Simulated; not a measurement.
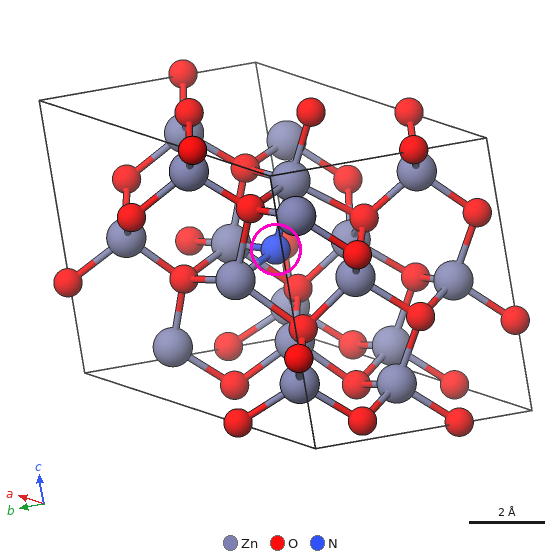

Structure drawing (ball-and-stick), viewed from a general direction. The edges of the supercell are marked. The host is ZnO, in a cell of 36 sites, and the cell carries a charge of -1. A ring marks the defect's site.

Spot the defect.

An interstitial nitrogen atom. It is bonded to three Zn in a trigonal pyramidal arrangement at about 2.0 Å.

The atoms were relaxed in the host's cell with DFT PBE, scalar-relativistic, plane waves, PAW.

The PBE relaxation behind this (37 atoms in its input) needed 6.2 min on 4 threads of Arm Neoverse V1, with a peak memory of 2.5 GiB. The machine was shared, so the time is rough. The program was a development build.
